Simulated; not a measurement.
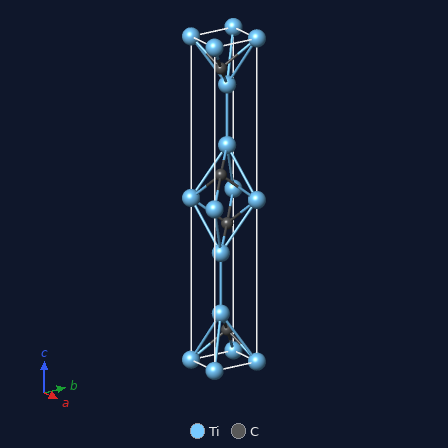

System: Ti₃C₂, space group P6_3/mmc (No. 194). The picture shows the cell.

Starting cell:
```xyz
10
Lattice="3.0421 0.0000 0.0000 -1.5210 2.6345 0.0000 0.0000 0.0000 14.9846" Properties=species:S:1:pos:R:3 pbc="T T T"
Ti    0.0000    1.7564   12.6439
Ti    1.5210    0.8782    5.1516
Ti    1.5210    0.8782    2.3407
Ti    0.0000    1.7564    9.8331
Ti    0.0000    0.0000    0.0000
Ti    0.0000    0.0000    7.4923
C     1.5210    0.8782   13.7017
C     0.0000    1.7564    6.2094
C     1.5210    0.8782    8.7753
C     0.0000    1.7564    1.2830
```

Displacement pattern for amplitude 1 (x, y, z for each atom, in the order of the cell):
```tsv
atom	x	y	z
Ti1	0.00	0.00	0.14
Ti2	0.00	0.00	-0.14
Ti3	0.00	0.00	-0.14
Ti4	0.00	0.00	0.14
Ti5	0.00	0.00	0.00
Ti6	0.00	0.00	0.00
C7	0.00	0.00	-1.00
C8	0.00	0.00	1.00
C9	0.00	0.00	-1.00
C10	0.00	0.00	1.00
```

Computed with an electronic-structure code: a normal mode of the cell frozen into a crystal at growing amplitude, by plane-wave density functional theory with PAW datasets, free energies less that of the undisturbed cell, pressure positive in compression; scalar-relativistic. Level: PBEsol, no spin polarisation.

```
       setting                   value
   wave cutoff                  420 eV
        k mesh                 18×18×4
   occupations                Gaussian
smearing width                 0.15 eV
       k shift  (0, 0, 0) (mesh steps)
         start                 relaxed
```

The points at mode amplitude −0.225, −0.075, 0.15 and 0.3 follow from computed ones by symmetry.

Predict the energy change, force along the mode and pressure against mode amplitude. The mode amplitude takes the values −0.3000, −0.2250, −0.1500, −0.0750, 0.0000, 0.0375, 0.0750, 0.1125, 0.1500, 0.1875, 0.2250, 0.2625, 0.3000 Å.

The energy rises on both sides of the starting structure, which is therefore the lowest of these points. The energy change is 3794.6 meV/cell at mode amplitude −0.3000 Å and 3794.6 meV/cell at 0.3000 Å; the lowest computed point is at mode amplitude 0.0000 Å (0.0 meV/cell), and no other minimum shows. The force along the mode falls from 24.2 eV/Å at mode amplitude −0.3000 Å to −24.2 eV/Å at 0.3000 Å, and changes sign near 0.000 Å. The pressure goes from 9.165 GPa at mode amplitude −0.3000 Å to 9.165 GPa at 0.3000 Å, not monotonically, with a low of −0.001 GPa at 0.0000 Å.

```tsv
mode amplitude, largest move (Å)	energy change (meV/cell)	force along the mode (eV/Å)	pressure (GPa)
-0.3000	3794.6	24.2	9.165
-0.2250	2173.0	18.9	5.279
-0.1500	977.2	12.9	2.383
-0.0750	245.9	6.5	0.600
0.0000	0.0	0.0	-0.001
0.0375	61.6	-3.3	0.150
0.0750	245.9	-6.5	0.600
0.1125	551.7	-9.8	1.347
0.1500	977.2	-12.9	2.383
0.1875	1519.0	-16.0	3.698
0.2250	2173.0	-18.9	5.279
0.2625	2933.8	-21.7	7.107
0.3000	3794.6	-24.2	9.165
```

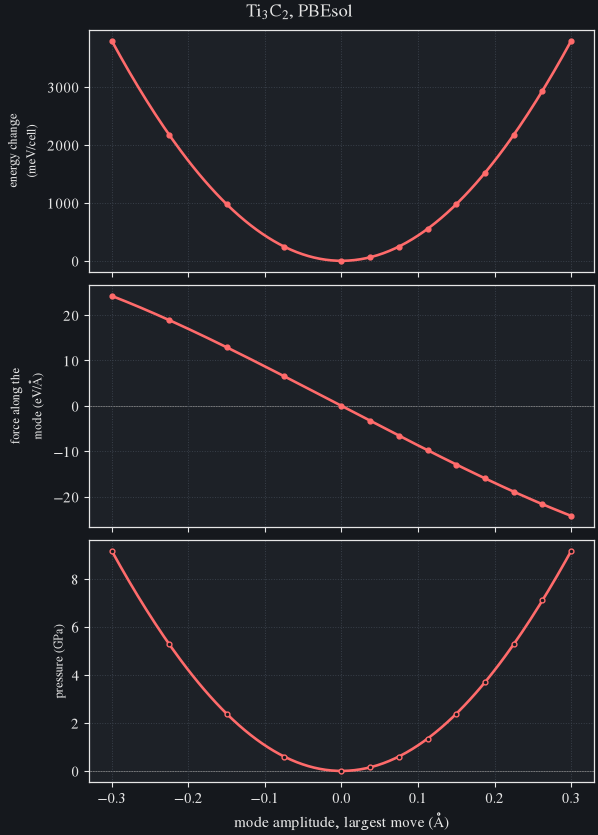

Run times: 9 of the runs behind this (PBEsol single point; inputs of 10 atoms) took 22 to 24 s of wall time each (median 23 s), on 2 threads of Arm Neoverse V2. Launch command: `dft run input.yaml --threads 2 --pin off --max-ram 5120MiB --backend cpu --events-out ev --progress --plain --runs-dir out`. The hosts were shared, so the times are rough. The program was a development build.
